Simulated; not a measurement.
# Calculations on Ga₈SbAs₄P₂

**1. Relaxation**

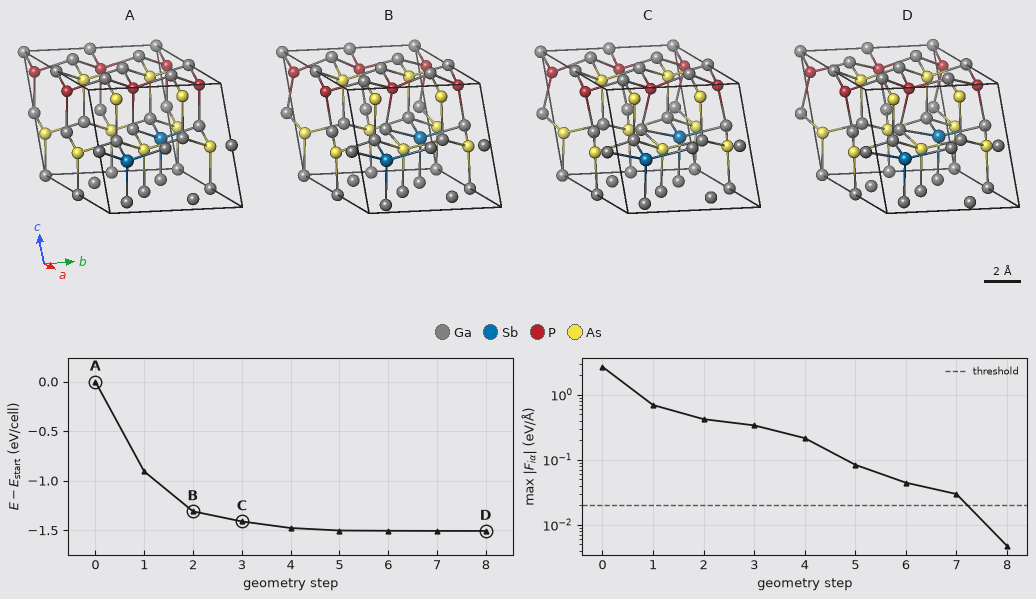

Frames of a relaxation of a defect cell of composition Ga8SbAs4P2, marked on the history of the run. The picture is a ball-and-stick view of the conventional cell (2 times the calculation's cell) (origin shifted), seen slightly off an axis. Lengths and directions refer to the drawn axes.

Case: Sb after trading places with the vacancy, charge +0, atoms relaxed.

These are results of DFT PBEsol, scalar-relativistic, plane waves, PAW, not measurements.

The input:
```yaml
crystal:
  lattice:
    - [3.9221596229, 6.7933797423, 0.0]
    - [-3.9221596229, 6.7933797423, 0.0]
    - [0.0, 4.5289198282, 6.4086276836]
  atoms:
    - { symbol: Ga, position: [0.0024966169, 0.0024966169, 0.9925101493] }
    - { symbol: Ga, position: [0.0024966169, 0.5024966169, 0.9925101493] }
    - { symbol: Ga, position: [0.5024966169, 0.0024966169, 0.9925101493] }
    - { symbol: Ga, position: [0.5024966169, 0.5024966169, 0.9925101493] }
    - { symbol: Ga, position: [0.4974213616, 0.4974213616, 0.5077359151] }
    - { symbol: Ga, position: [0.4974213616, 0.9974213616, 0.5077359151] }
    - { symbol: Ga, position: [0.9974213616, 0.4974213616, 0.5077359151] }
    - { symbol: Ga, position: [0.9974213616, 0.9974213616, 0.5077359151] }
    - { symbol: Sb, position: [0.3748890519, -0.1251109481, 0.8753328442] }
    - { symbol: P, position: [0.8748890519, 0.3748890519, 0.8753328442] }
    - { symbol: P, position: [0.8748890519, 0.8748890519, 0.8753328442] }
    - { symbol: As, position: [0.8751929795, 0.8751929795, 0.3744210614] }
    - { symbol: As, position: [0.8751929795, 0.3751929795, 0.3744210614] }
    - { symbol: As, position: [0.3751929795, 0.8751929795, 0.3744210614] }
    - { symbol: As, position: [0.3751929795, 0.3751929795, 0.3744210614] }
basis:
  ecutwfc: 420
  xc_grid: 2
kpoints:
  mp_grid: { grid: [2, 2, 2], shift: [0.0, 0.0, 0.0] }
hamiltonian:
  xc: pbesol
scf:
  occupations: { method: gaussian, width: 0.02 }
output:
  forces: true
  stress: false
  eigenvalues: true
  write_density: true
  write_potential: true
  elf: true
  volumetric_format: npy
relax:
  adjacent_minimum: "off"
  f_tol: 0.02
  max_steps: 60
```

Run as
```bash
dft run input.yaml --threads 4 --pin off --max-ram 10240MiB --backend cpu --events-out ev --progress --plain --runs-dir out
```

### Describe the path.

The largest moves, 0.59 Å, are those of Ga3 and Ga4. Ga4 goes roughly along +b. Largest moves by element: Ga 0.59 Å, Sb 0.26 Å, P 0.07 Å, As 0.07 Å. The lattice vectors keep their values. Among the contacts that change: Ga3–Sb9 2.386 → 2.711 Å, Ga6–Sb9 2.356 → 2.637 Å, Ga1–Sb9 2.386 → 2.558 Å, Ga3–As14 2.448 → 2.595 Å. Among the angles between lasting bonds that change: Ga3–Sb9–Ga4 110.6° → 138.1°, Sb9–Ga3–As14 108.3° → 88.2°, Ga3–As14–Ga5 110.7° → 129.5°. The energy falls by 1.506 eV per cell of the calculation in 8 geometry steps. Largest force component: 2.7 eV/Å at the start, 0.0048 eV/Å at the end. From step 0 to 2: Ga atoms move most (0.38 Å), energy −1.308 eV per cell of the calculation. From step 2 to 3: Ga atoms move most (0.19 Å), energy −0.102 eV per cell of the calculation. From step 3 to 8: Ga2 moves most (0.27 Å), energy −95.9 meV per cell of the calculation.

Limits of the set-up: the k-point mesh may be coarse for a cell with partly filled bands; the periodic images lie only 7.8 Å apart, so the values are limited by the cell's size.

**2. Relaxation**

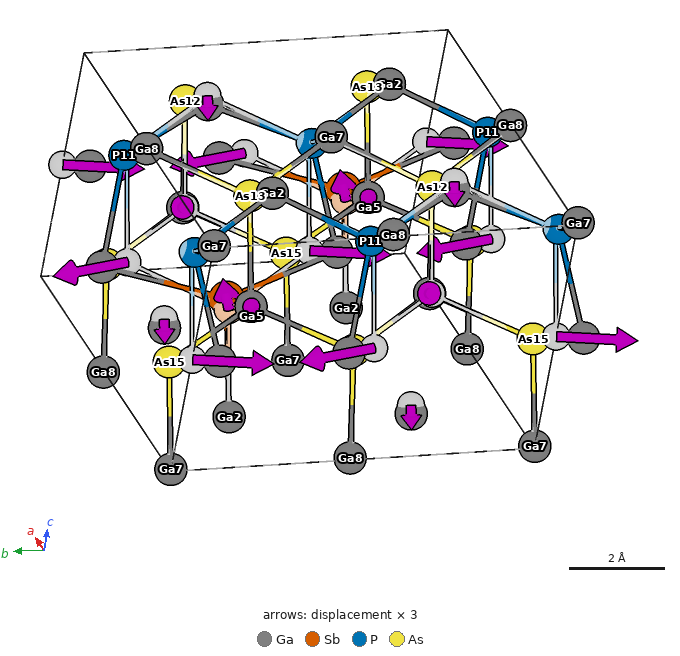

A relaxation of a defect cell of composition Ga8SbAs4P2. The starting structure is drawn faded, the final one solid; purple arrows show the displacements, 3 times their true length.

The picture is a ball-and-stick view of the conventional cell (2 times the calculation's cell) (origin shifted), seen from a free direction. Lengths and directions refer to the drawn axes.

Case: Sb on a P site beside a P vacancy, charge +0, atoms relaxed.

Method: DFT PBEsol, scalar-relativistic, plane waves, PAW.

The input:
```yaml
crystal:
  lattice:
    - [3.9221596229, 6.7933797423, 0.0]
    - [-3.9221596229, 6.7933797423, 0.0]
    - [0.0, 4.5289198282, 6.4086276836]
  atoms:
    - { symbol: Ga, position: [0.0024966169, 0.0024966169, 0.9925101493] }
    - { symbol: Ga, position: [0.0024966169, 0.5024966169, 0.9925101493] }
    - { symbol: Ga, position: [0.5024966169, 0.0024966169, 0.9925101493] }
    - { symbol: Ga, position: [0.5024966169, 0.5024966169, 0.9925101493] }
    - { symbol: Ga, position: [0.4974213616, 0.4974213616, 0.5077359151] }
    - { symbol: Ga, position: [0.4974213616, 0.9974213616, 0.5077359151] }
    - { symbol: Ga, position: [0.9974213616, 0.4974213616, 0.5077359151] }
    - { symbol: Ga, position: [0.9974213616, 0.9974213616, 0.5077359151] }
    - { symbol: Sb, position: [0.3748890519, 0.3748890519, 0.8753328442], spin: 1.0 }
    - { symbol: P, position: [0.8748890519, 0.3748890519, 0.8753328442] }
    - { symbol: P, position: [0.8748890519, 0.8748890519, 0.8753328442] }
    - { symbol: As, position: [0.8751929795, 0.8751929795, 0.3744210614] }
    - { symbol: As, position: [0.8751929795, 0.3751929795, 0.3744210614] }
    - { symbol: As, position: [0.3751929795, 0.8751929795, 0.3744210614] }
    - { symbol: As, position: [0.3751929795, 0.3751929795, 0.3744210614] }
basis:
  ecutwfc: 420
  xc_grid: 2
kpoints:
  mp_grid: { grid: [2, 2, 2], shift: [0.0, 0.0, 0.0] }
hamiltonian:
  xc: pbesol
scf:
  occupations: { method: gaussian, width: 0.02 }
output:
  forces: true
  stress: false
  eigenvalues: true
  populations: true
magnetization:
  spin_polarized: true
relax:
  adjacent_minimum: "off"
  f_tol: 0.02
  max_steps: 60
```

Launched with:
```bash
dft run input.yaml --threads 4 --pin off --max-ram 10240MiB --backend cpu --events-out ev --progress --plain --runs-dir out
```

### Describe the change and its energy.

The largest moves, 0.59 Å, are those of Ga3 and Ga4. Ga3 goes roughly along +b. Largest moves by element: Ga 0.59 Å, Sb 0.26 Å, P 0.07 Å, As 0.06 Å. The cell stays as it was. Some distances before and after: Ga3–Sb9 2.386 → 2.710 Å, Ga5–Sb9 2.356 → 2.635 Å, Ga2–Sb9 2.386 → 2.556 Å, Ga3–As14 2.448 → 2.595 Å. Among the angles between lasting bonds that change: Ga3–Sb9–Ga4 110.6° → 138.0°, Sb9–Ga3–As14 108.3° → 88.4°, Ga4–As15–Ga6 110.7° → 129.5°. After 7 accepted moves (8 points after the start) the energy has fallen by 1.502 eV per cell of the calculation. The largest force component goes from 2.7 to 0.016 eV/Å. 1 step only repeated the SCF at the same geometry. The program noted that the starting moments weren't kept.

Limits of the set-up: the k-point mesh may be coarse for a cell with partly filled bands; the periodic images lie only 7.8 Å apart, so the values are limited by the cell's size.

**3. Path**

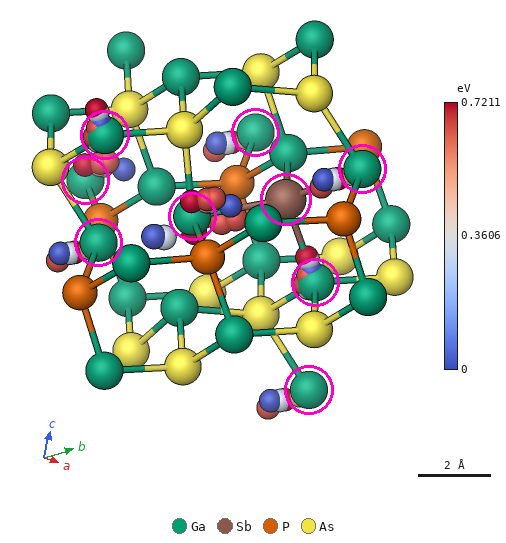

A search for the minimum-energy path of a defect cell of composition Ga8SbAs4P2 (15 atoms in the cell) by the nudged elastic band. Images are numbered from 0 (start) to 6 (end). The start is drawn whole; smaller spheres mark the moving atoms (Ga, Sb) in the later images, joined by lines and coloured by the energy of the image relative to the start. A ball-and-stick model of the atoms within 6.2 Å of the middle of the path, seen slightly off an axis. The atoms that move most are ringed. Bonds to atoms that aren't drawn are left out.

Level of theory: DFT PBEsol, scalar-relativistic, plane waves, PAW. Set-up: plane-wave cutoff 420 eV; k-point mesh 2 × 2 × 2; Gaussian smearing 0.02 eV; 5 movable images; climbing image.

### Describe the path and its energy.

The Sb atom travels furthest, 3.92 Å from end to end, along −b, on a path that bends up to 0.69 Å away from the straight line. At the highest image its nearest neighbour (Ga) is 2.51 Å away, against 2.56 Å at the start, and the surrounding atoms stand up to 1.00 Å off the mean of their end positions. The barrier is about 0.72 eV in both directions, with image 4 at the top; the ends have the same energy. The band converged in 23 iterations, with a climbing image at the top.

Limits of the set-up: the k-point mesh may be coarse for a cell with partly filled bands; the periodic images lie only 7.8 Å apart, so the values are limited by the cell's size.

The run took 30 min on 4 threads of Intel(R) Xeon(R) Processor @ 2.50GHz (Skylake/Cascade Lake), on a shared host, peak memory 2.4 GiB.
